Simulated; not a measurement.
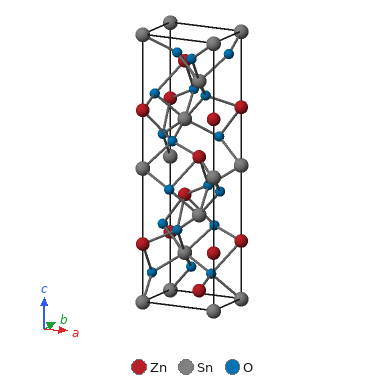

System: ZnSnO₃, space group R3c (No. 161). The picture shows the conventional cell.

The given structure:
```cif
data_structure
_symmetry_space_group_name_H-M 'P 1'
_symmetry_Int_Tables_number 1
_cell_length_a 5.5764
_cell_length_b 5.5764
_cell_length_c 5.5764
_cell_angle_alpha 56.493
_cell_angle_beta 56.493
_cell_angle_gamma 56.493
_cell_volume 112.68
loop_
_atom_site_label
_atom_site_type_symbol
_atom_site_fract_x
_atom_site_fract_y
_atom_site_fract_z
_atom_site_occupancy
Zn1 Zn 0.28461 0.28461 0.28461 1
Zn2 Zn 0.78461 0.78461 0.78461 1
Sn1 Sn 0.00221 0.00221 0.00221 1
Sn2 Sn 0.50221 0.50221 0.50221 1
O1 O 0.89490 0.21120 0.60567 1
O2 O 0.60567 0.89490 0.21120 1
O3 O 0.21120 0.60567 0.89490 1
O4 O 0.10567 0.71120 0.39490 1
O5 O 0.71120 0.39490 0.10567 1
O6 O 0.39490 0.10567 0.71120 1
```

How it was computed, with an electronic-structure code: perturbation theory at the zone centre of a relaxed insulator, optical modes (intensities summed over a level), dielectric tensors and Born charges, a negative frequency is imaginary, spin-unpolarised plane waves. Level: PBEsol.

```json
{"setting": "periodic directions", "value": "3"}
{"setting": "potentials", "value": "PAW"}
{"setting": "wave cutoff", "value": "420 eV"}
{"setting": "k mesh", "value": "4×4×4"}
```

Predict the infrared spectrum of the zone-centre phonons.

The strongest infrared line is at 399.4 cm⁻¹, followed by 225.7 (40 % of it), 566.0 (32 % of it) and 464.2 (19 % of it).

| frequency (cm⁻¹) | degeneracy | infrared ((debye/Å)²/amu) |
| --- | --- | --- |
| 108.8 | 1 | 0 |
| 134.3 | 1 | 6.58 |
| 149.5 | 2 | 3.47 |
| 186.4 | 2 | 0.019 |
| 214.1 | 2 | 10.4 |
| 225.7 | 1 | 25.3 |
| 245.7 | 2 | 0.84 |
| 260.9 | 1 | 0 |
| 288.2 | 2 | 0.832 |
| 381.8 | 1 | 0 |
| 399.4 | 2 | 63.3 |
| 454.6 | 1 | 1.9 |
| 464.2 | 2 | 12 |
| 508.8 | 2 | 6.64 |
| 518.2 | 1 | 0 |
| 566.0 | 1 | 20 |
| 625.5 | 2 | 11.9 |
| 668.3 | 1 | 0 |

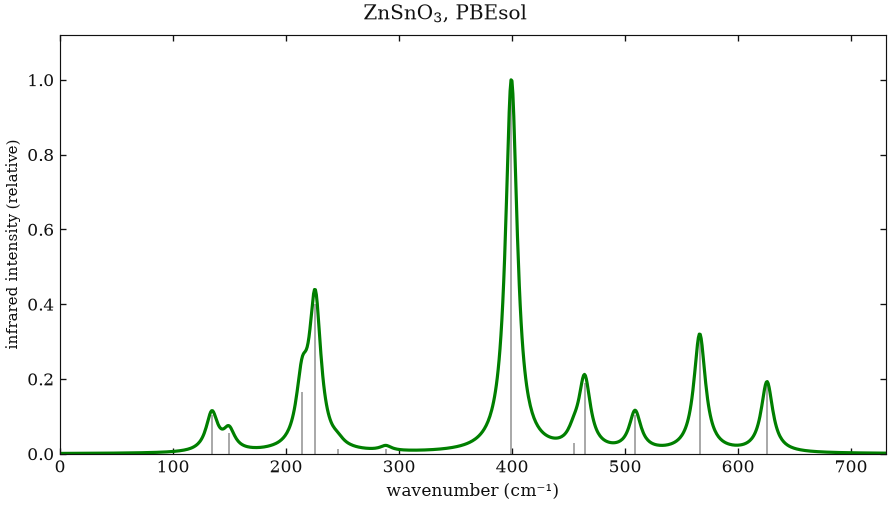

Lines are broadened by Lorentzians of 13 cm⁻¹ full width; the spectrum is scaled to its strongest line. These are zero-field (TO) frequencies; inactive modes don't show.

Keep in mind: response not fully shown to be converged on the k mesh.

The PBEsol phonon run behind this needed 4.8 min of wall time on 4 threads of Intel Xeon at 2.5 GHz (Skylake/Cascade Lake), with a peak memory of 1.4 GiB. Command: `dft run input.yaml --threads 4 --pin off --max-ram 6451MiB --backend cpu --events-out ev --progress --plain --runs-dir out`. The host was shared with other jobs. The program was a development build.
